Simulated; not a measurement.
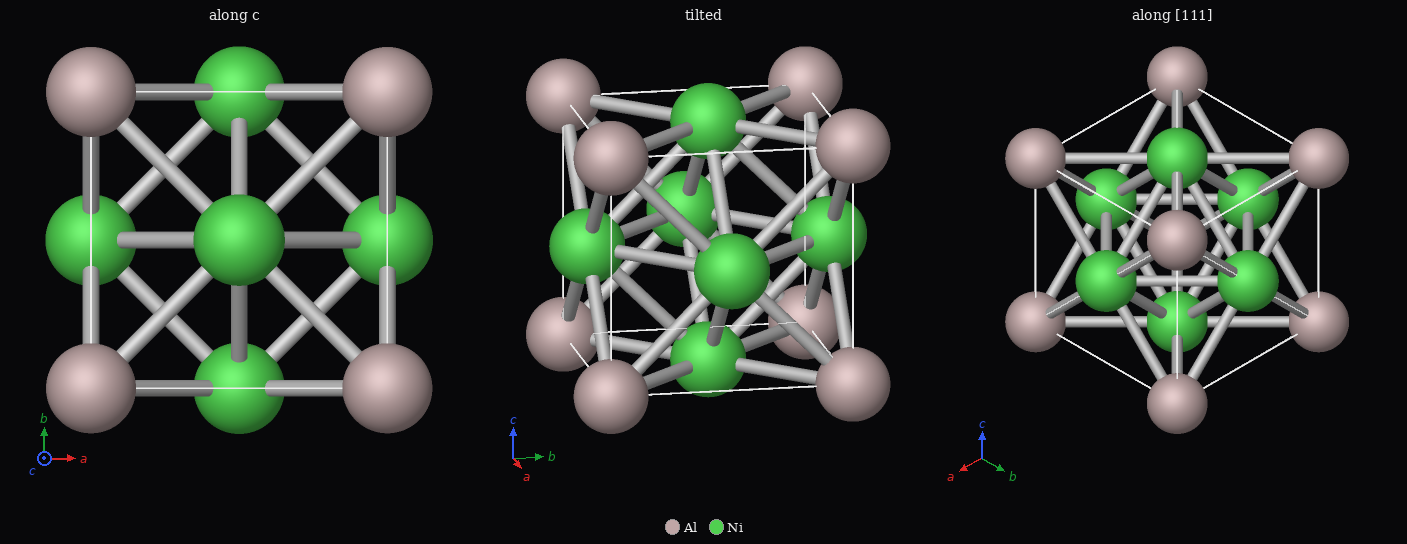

The structure above is drawn in ball-and-stick style and viewed along the c axis, slightly off an axis and along [111]. Atoms at the boundary of the conventional unit cell (the box) are drawn once for each face, edge or corner they touch.

The lattice constants are a = 3.519 Å, b = 3.519 Å, c = 3.519 Å, α = 90.00°, β = 90.00°, γ = 90.00°.

Pairs joined by sticks: Al–Ni up to 2.79 Å, Ni–Ni up to 2.79 Å (cut-off distances).

### Count the atoms and give the formula.

AlNi₃. The cell holds 1 Al, 3 Ni, counting shared atoms by their share.

### What space-group symmetry does the structure have?

Pm-3m (No. 221), with Al on 1a and Ni on 3c.

### Identify the structure type.

Cu₃Au (L1₂) type.

### Is the bonded network molecular, chain-like, layered or three-dimensional?

The bonds build a three-dimensional framework.

The initial geometry was a structure as deposited in the Crystallography Open Database, with elements exchanged, so it need not be a known form of the compound. What is shown is the relaxed result from DFT PBEsol, scalar-relativistic, plane waves, PAW.

The PBEsol cell relaxation behind this (4 atoms in its input) took 76 s of wall time on one thread of AMD EPYC 7R43 (Zen 3), with a peak memory of 0.54 GiB. Command: `dft run input.yaml --threads 1 --pin off --max-ram 2560MiB --backend cpu --events-out ev --progress --plain --runs-dir out`. The host was shared, so the time is rough. The program was a development build.
